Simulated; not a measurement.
System: TiO2.

```yaml
crystal:
  lattice:
    - [5.37257, 0.00000, 0.00000]
    - [0.00000, 5.37256, 0.00000]
    - [-2.63584, 0.00000, 4.84957]
  atoms:
    - { symbol: Ti, position: [0.50000, 0.37342, 0.25000] }
    - { symbol: Ti, position: [0.50000, 0.62658, 0.75000] }
    - { symbol: Ti, position: [0.00000, 0.87342, 0.25000] }
    - { symbol: Ti, position: [0.00000, 0.12658, 0.75000] }
    - { symbol: O, position: [0.20728, 0.87712, 0.66291] }
    - { symbol: O, position: [0.79272, 0.12288, 0.33709] }
    - { symbol: O, position: [0.79272, 0.87712, 0.83709] }
    - { symbol: O, position: [0.20728, 0.12288, 0.16291] }
    - { symbol: O, position: [0.70728, 0.37712, 0.66291] }
    - { symbol: O, position: [0.29272, 0.62288, 0.33709] }
    - { symbol: O, position: [0.29272, 0.37712, 0.83709] }
    - { symbol: O, position: [0.70728, 0.62288, 0.16291] }
```

Space group C2/c; a cell that goes back to a database of computed crystals (as listed there, or changed since), not necessarily the ambient phase; computed without spin polarisation.

Level of theory: DFT PBE, scalar-relativistic, plane waves, PAW.

What will maps of the valence pseudo-density and electron localisation function show?

Answer. Ti–O (2.00 Å): the density is about 0.64 e/Å³ at the midpoint; the ELF peaks at about 0.85 in the valence shell of O, 0.6 Å from its nucleus, and is about 0.20 at the midpoint; no localised pair shows between them.

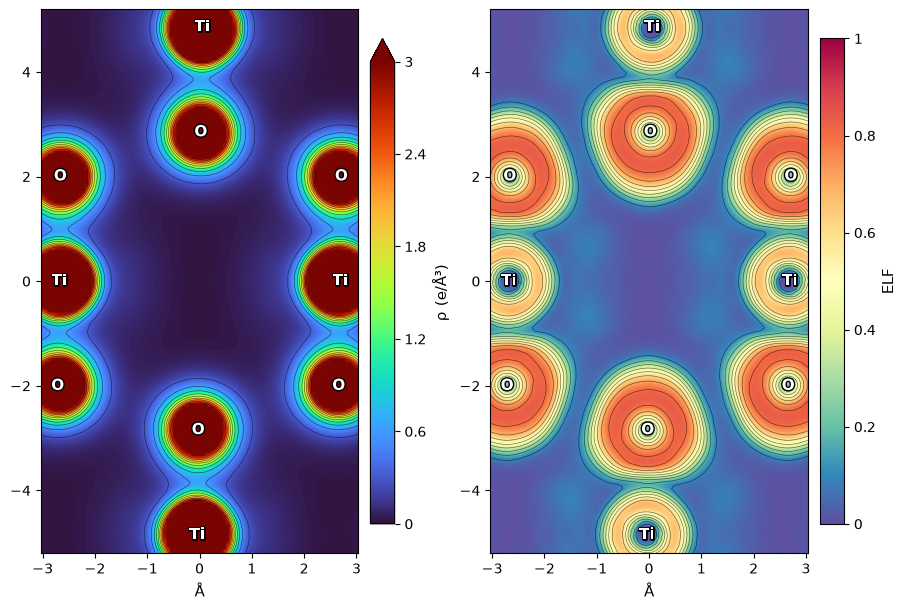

Computed valence pseudo-density and electron localisation function on the (010) plane of the conventional cell, in this order. 

In a PAW calculation such maps are meaningful between the atoms, not at the nuclei.

Run time: the PBE relaxation behind this (12 atoms in its input) took 4 min of wall time on one thread of Intel Xeon at 2.7 GHz, with a peak memory of 0.74 GiB. The command was `dft run input.yaml --threads 1 --pin off --max-ram 2560MiB --backend cpu --events-out ev --progress --plain --runs-dir out`. The host was shared with other jobs. The program was a development build.
